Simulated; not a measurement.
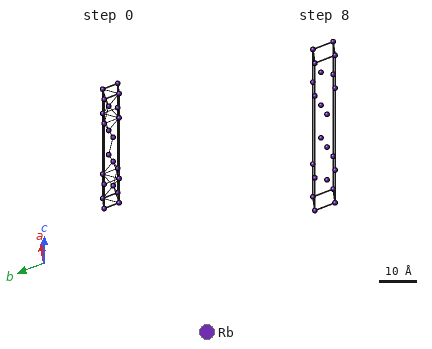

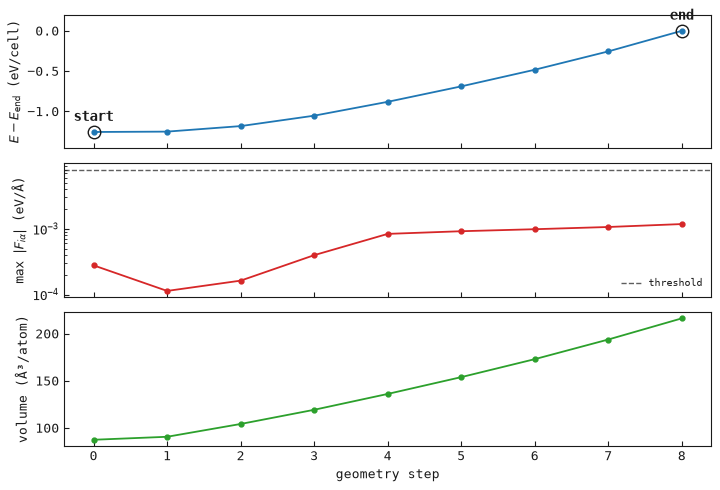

First and last geometry of a relaxation of a crystal of Rb (set up in R-3m), with the history of the run. Style: ball-and-stick. Shown: the conventional cell (3 times the calculation's cell), from a free direction. Lengths and directions refer to the drawn axes.

Case: relaxed at -1 GPa.

Method: DFT PBEsol, scalar-relativistic, plane waves, PAW.

Input
```yaml
crystal:
  lattice:
    - [2.498901493, 1.4427414497, 12.1294410836]
    - [-2.498901493, 1.4427414497, 12.1294410836]
    - [0.0, -2.8854828993, 12.1294410836]
  atoms:
    - { symbol: Rb, position: [0.0, 0.0, 0.0] }
    - { symbol: Rb, position: [0.7778058371, 0.7778058371, 0.7778058371] }
    - { symbol: Rb, position: [0.2221941629, 0.2221941629, 0.2221941629] }
basis:
  ecutwfc: 420
kpoints:
  mp_grid: { grid: [12, 12, 12] }
hamiltonian:
  xc: pbesol
scf:
  occupations: { method: gaussian, width: 0.1 }
output:
  forces: true
  stress: true
  eigenvalues: true
relax:
  adjacent_minimum: "off"
  f_tol: 0.008
  max_steps: 50
  cell: { stress_tol: 0.08, p_target: -1.0 }
```

Did the run converge, and what did it change?

The run was cut off at its time limit before the relaxation converged, so the last structure is only a point on the way. Over 8 geometry steps the energy rises by 1.256 eV per cell of the calculation. With the target pressure of -1 GPa, the enthalpy E + pV changes by −1.155 eV per cell of the calculation. Largest force component: 0.00028 eV/Å at the start, 0.0012 eV/Å at the end. Pressure: −0.03 GPa at the start and −0.63 GPa at the end. No atom moves by more than 0.005 Å relative to the cell. Cell: a = b 4.998 → 6.763 Å (+35.3 %), c 36.388 → 49.129 Å (+35.0 %). Volume +147.2 %. Among the contacts that change: Rb1–Rb1 4.998 → 6.763 Å, Rb1–Rb2 4.968 → 6.712 Å. Near contacts open: Rb1–Rb2 (4.97 → 6.71 Å), Rb1–Rb3 (4.97 → 6.71 Å), Rb2–Rb3 (4.97 → 6.71 Å). The space group stays R-3m (No. 166).

```
step  E − E(0), meV/atom  largest force component, eV/Å  pressure, GPa  volume, Å³/atom
   0                0.00                         0.0003          -0.03           87.460
   1                1.53                         0.0001          -0.12           90.628
   2               24.38                         0.0002          -0.38          104.208
   3               67.49                         0.0004          -0.51          119.249
   4              124.84                         0.0008          -0.57          136.063
   5              188.80                         0.0009          -0.58          153.889
   6              257.65                         0.0010          -0.58          172.948
   7              333.54                         0.0011          -0.59          193.784
   8              418.75                         0.0012          -0.63          216.226
```

The run behind this (3 atoms in its input) was stopped at its time limit after 4.8 min of wall time on one thread (processor not recorded). The program was a development build.
